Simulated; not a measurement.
AlAs: single-point calculation

The run: single-point calculation of AlAs (P6₃mc, 4 atoms in the cell). Method and program: DFT, PBE, paw_fr, spin-orbit coupling.

The structure derives from a Materials Project entry. The run did not end well. Figures and captions count atoms from 1; the log counts them from 0 in places.

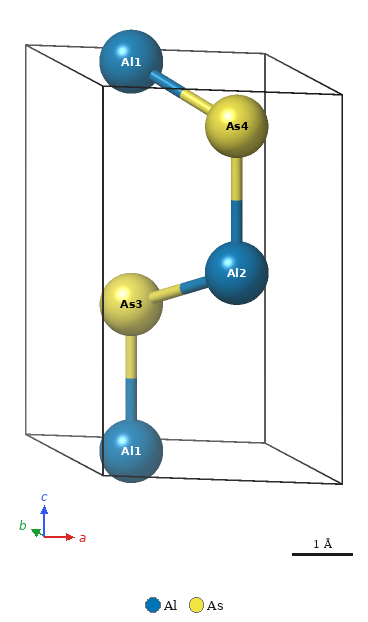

The structure (ball-and-stick view of the cell of the calculation, seen slightly off an axis; atoms are numbered from 1 in the order of the input).

The input:
```yaml
crystal:
  lattice:
    - [4.0820703991, 0.0, 0.0]
    - [-2.0410351995, 3.5351766656, 0.0]
    - [0.0, 0.0, 6.6134668479]
  atoms:
    - { symbol: Al, position: [0.3333333333, 0.6666666667, -0.0003023064] }
    - { symbol: Al, position: [0.6666666667, 0.3333333333, 0.4996976936] }
    - { symbol: As, position: [0.3333333333, 0.6666666667, 0.3763023064] }
    - { symbol: As, position: [0.6666666667, 0.3333333333, 0.8763023064] }
basis:
  ecutwfc: 420
kpoints:
  mp_grid: { grid: [15, 15, 5] }
hamiltonian:
  xc: pbe
  pseudopotentials: { kind: paw_fr }
scf:
  occupations: { method: gaussian, width: 0.02 }
output:
  forces: true
  eigenvalues: true
  stress: true
magnetization:
  noncollinear: true
  spin_orbit: true
```

Run as:
```bash
dft run input.yaml --threads 1 --pin off --max-ram 2560MiB --backend cpu --events-out ev --progress --plain --runs-dir out
```

What the program printed:
```
Engine: dft, x86_64-unknown-linux-gnu
Pseudopotentials: kind: paw_fr
Pseudopotential: Al, paw_fr, valence charge 3, recommended cutoff 420 eV (normal), Al.paw#standard-fr
Pseudopotential: As, paw_fr, valence charge 15, recommended cutoff 420 eV (normal), As.paw#standard-fr
Functional definition: PBE
  parameter kappa = 0.804
  parameter beta = 0.06672455060314922
  exchange = pbe_x(kappa = kappa, mu = beta*pi^2/3)
  correlation = pbe_c(beta = beta)
non-collinear run that drives no moment, with spin-orbit: no starting moment large enough to seed its density (crystal.atoms[].spin), no starting occupations that ask for one, no magnetisation constraint and no magnetic field, so the semilocal B_xc is pinned to zero
Crystal: 4 atoms, lattice volume = 95.438 Å³
Basis set: ecut = 420 eV, 1811 PW (Γ), exchange–correlation on 60×60×90 points (8 copies of the dense FFT grid, shifted against one another)
Bands: 44, of which v1, the nominal top of the filled ones, is band 36 counted from 1 (35 counted from 0)
Symmetry: 12 space group operations + 12 with time reversal
Magnetic group: BNS 186.204 (UNI 1434), of the structure as read, at distance tolerance 4.6e-5 Å
k-points: 81 of 1125 (time reversal used)
Projection manifold: j_resolved (fully-relativistic pseudo-atomic orbitals)
Non-local potential: Al, projectors of the file, l = 0: 2, l = 1: 4, l = 2: 2
Non-local potential: As, projectors of the file, l = 0: 2, l = 1: 4, l = 2: 6, l = 3: 2
PAW form: soft (Blöchl's): semilocal exchange-correlation on the pseudo side does not see the compensation charge
PAW one-centre angular grid: Al, 110 points (default); XC on 64 Gauss nodes
PAW one-centre angular grid: As, 590 points (default); XC on 64 Gauss nodes
Initial density: superposition of atomic densities (chi_scale 0.1, normalization cell, long waves kept (reshape's long-wave potential 0.00 eV rms))
Initial wavefunctions: pseudopotential atomic-orbital guess
Functional: x = pbe(κ = 0.804, μ = 0.2195149727645171), c = pbe(β = 0.06672455060314922)
SCF iter   1: F=—  HF=-10789.685825 eV  |F-HF|=—  |Δ(HF+E_count)|=         —  Δρ=3.45e-2  dr2=1.30e0  dr2_m=0.00e0 (ungated)  ethr=3.10e-3  |M|=0.00e0 ∫|m|=0.00e0 μB  |m|>n=0.0e0 m-floor=0.0e0 τ_xc=0.0e0  β_m=0.30  ⟨swp⟩=7.5  Hψ=17143  notcnv=0
preconditioner: auto → Resta (q_TF=auto, 2.319 Å⁻¹)  ε∞=4.3  [insulator: Δε(μ)=1.679 eV  Ē_g=8.384 eV  σ=0.020 eV  W_gap=1.00  n_scr=22 (ndim 8)  ℏωp=15.2 eV  f_vac=0.000  D(μ)=0.00/eV (n_scr^D=0)  ε∞_Penn≈4.3]
spin=Noncollinear: Resta preconditioning applied to the charge; magnetization (m_x, m_y, m_z) channels mix plain (no charge-response kernel on spin).
SCF iter   2: F=—  HF=-10789.577570 eV  |F-HF|=—  |Δ(HF+E_count)|=   1.08e-1  Δρ=2.61e-2  dr2=7.19e-1  dr2_m=0.00e0 (ungated)  ethr=3.10e-3  |M|=0.00e0 ∫|m|=0.00e0 μB  |m|>n=0.0e0 m-floor=0.0e0 τ_xc=0.0e0  β_m=0.65  ⟨swp⟩=1.0  Hψ=4212  notcnv=0  defer=11
SCF iter   3: F=—  HF=-10789.453129 eV  |F-HF|=—  |Δ(HF+E_count)|=   1.24e-1  Δρ=3.19e-3  dr2=1.16e-2  dr2_m=0.00e0 (ungated)  ethr=2.00e-3  |M|=0.00e0 ∫|m|=0.00e0 μB  |m|>n=0.0e0 m-floor=0.0e0 τ_xc=0.0e0  β_m=0.62  ⟨swp⟩=2.0  Hψ=4496  notcnv=0  defer=21
SCF iter   4: F=—  HF=-10789.453358 eV  |F-HF|=—  |Δ(HF+E_count)|=   2.29e-4  Δρ=1.74e-3  dr2=3.48e-3  dr2_m=0.00e0 (ungated)  ethr=3.21e-5  |M|=0.00e0 ∫|m|=0.00e0 μB  |m|>n=0.0e0 m-floor=0.0e0 τ_xc=0.0e0  β_m=0.77  ⟨swp⟩=2.6  Hψ=6721  notcnv=0  defer=278
SCF iter   5: F=—  HF=-10789.456457 eV  |F-HF|=—  |Δ(HF+E_count)|=   3.10e-3  Δρ=4.46e-4  dr2=3.38e-4  dr2_m=0.00e0 (ungated)  ethr=9.66e-6  |M|=0.00e0 ∫|m|=0.00e0 μB  |m|>n=0.0e0 m-floor=0.0e0 τ_xc=0.0e0  β_m=0.89  ⟨swp⟩=2.0  Hψ=4780  notcnv=0  defer=278
SCF iter   6: F=—  HF=-10789.457038 eV  |F-HF|=—  |Δ(HF+E_count)|=   5.81e-4  Δρ=1.10e-4  dr2=1.59e-5  dr2_m=0.00e0 (ungated)  ethr=9.39e-7  |M|=0.00e0 ∫|m|=0.00e0 μB  |m|>n=0.0e0 m-floor=0.0e0 τ_xc=0.0e0  β_m=0.94  ⟨swp⟩=2.0  Hψ=4883  notcnv=0  defer=278
SCF iter   7: F=—  HF=-10789.457083 eV  |F-HF|=—  |Δ(HF+E_count)|=   4.50e-5  Δρ=1.77e-5  dr2=3.58e-7  dr2_m=0.00e0 (ungated)  ethr=4.43e-8  |M|=0.00e0 ∫|m|=0.00e0 μB  |m|>n=0.0e0 m-floor=0.0e0 τ_xc=0.0e0  β_m=0.97  ⟨swp⟩=2.0  Hψ=4852  notcnv=0  defer=278
```

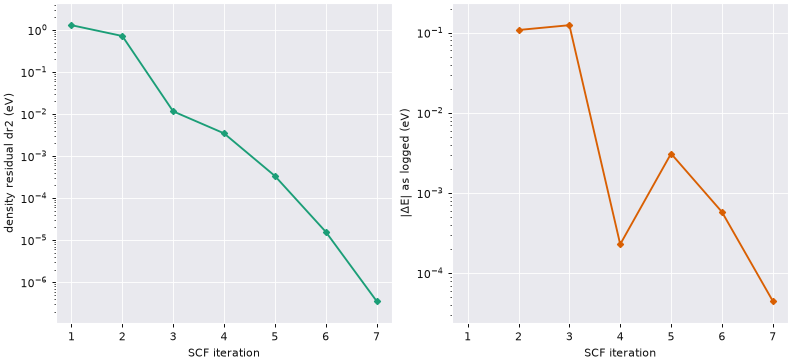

Convergence of the self-consistent field: density residual dr2 and size of the energy change against the SCF iteration. The run ended after 7 iterations.

```
Error: SIGTERM received: cancelled by the caller after 7 completed SCF iterations
```

Outcome:

- outcome: stopped at the time limit
- space group (tolerance 0.01 Å): P6₃mc (186)
- hardware: 1 thread of Intel Xeon @ 2.70GHz, 189 GiB of memory available, shared host
- wall time: 45 s
- peak memory: 0.85 GiB

Settings chosen away from the usual ones: kpoints.mp_grid.grid set to [15, 15, 5] (from [12, 12, 4]); hamiltonian.pseudopotentials set to {"kind": "paw_fr"}; magnetization set to {"noncollinear": true, "spin_orbit": true}. The run was cut off by its time limit, so the output is incomplete.
